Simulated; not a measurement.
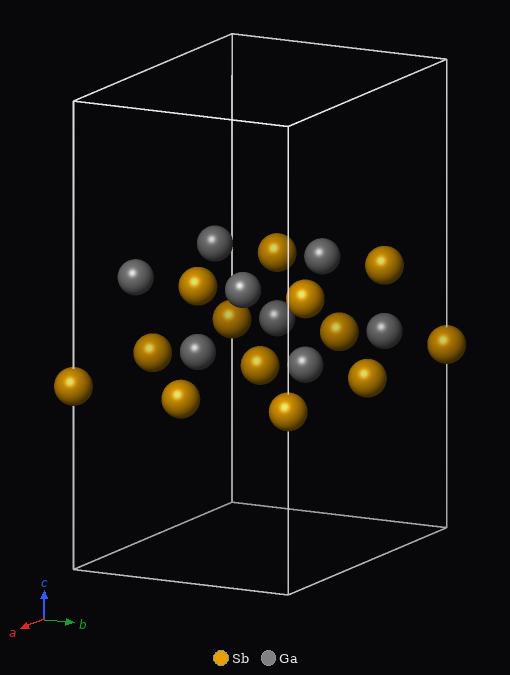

Shown here is a spheres-only view of the crystal, taken from a general direction. One simulation cell is outlined, and atoms on its boundary appear in each equivalent place.

- Composition: GaSb.
- With Z = 8, the cell contains 8 Ga, 8 Sb.
- Ga takes two kinds of site: four a cell with four Sb in a distorted tetrahedral arrangement; four a cell with three Sb in a trigonal pyramidal arrangement. Sb takes two kinds of site: four a cell with three Ga in a trigonal pyramidal arrangement; four a cell with four Ga in a distorted tetrahedral arrangement.

The starting point was a structure based on an entry of the Crystallography Open Database, from which, or from its relaxed cell, a slab was cut. The atoms were relaxed in a fixed cell with DFT PBE, scalar-relativistic, plane waves, PAW, but for eight held in place.

Timing: a run of the PBE relaxation behind this (16 atoms in its input) took 88 s of wall time on 4 threads of Arm Neoverse V1, with a peak memory of 2.5 GiB. The host was shared, and the program was a development build.
